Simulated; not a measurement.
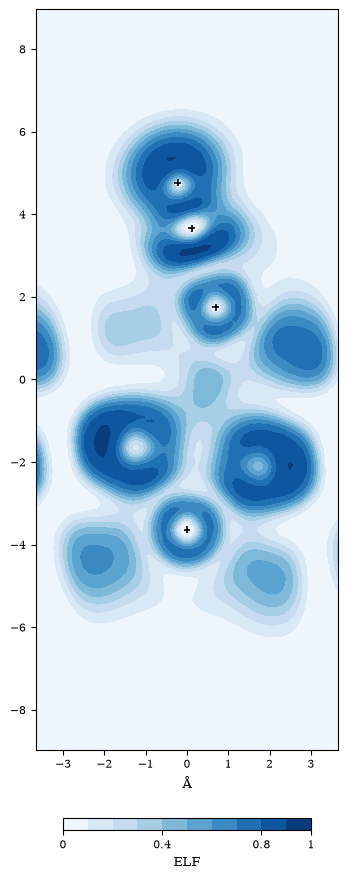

The electron localisation function on a plane through atoms (crosses mark nuclei in the plane).

Method: DFT PBEsol, scalar-relativistic, plane waves, PAW.

Candidates:
A. InP, a = 7.22 Å, b = 4.17 Å, c = 6.84 Å, α = 90.00°, β = 90.00°, γ = 90.00°. Space group Cm; a structure from a database of computed crystals, not necessarily the ambient phase; changed on purpose from its base cell (all P atoms moved -0.025 Å, as atom 3 towards its neighbour atom 2 (In) at 2.555 A).
B. W3CS6O (slab), a = 3.15 Å, b = 6.62 Å, c = 26.67 Å, α = 90.00°, β = 90.00°, γ = 103.74°. Relaxed with some atoms or directions held in place (force components of up to 0.8 eV/Å remain).
C. TaN, a = 2.92 Å, b = 2.92 Å, c = 2.87 Å, α = 90.00°, β = 90.00°, γ = 120.00°. Space group P-6m2.

Question: Which system is this?

Answer: Candidate B: W3CS6O on the (100) plane of the calculation cell, a cut from vacuum to vacuum, which holds W, C and O. C–O (1.16 Å): the ELF peaks at about 0.85 between the atoms. W–C (2.01 Å): the ELF peaks at about 0.90 in the valence shell of C, 0.6 Å from its nucleus, and is about 0.30 at the midpoint.

Wall times: PBEsol single point (4 atoms), 71 s on one thread of Arm Neoverse V2; PBEsol cell relaxation (2 atoms), 2 min on one thread of Intel Xeon at 2.5 GHz (Skylake/Cascade Lake); PBEsol relaxation (11 atoms), 8.7 min on 2 threads of Arm Neoverse V2. The times give a sense of scale, and aren't a controlled comparison. The hosts were shared with other jobs. The program was a development build.
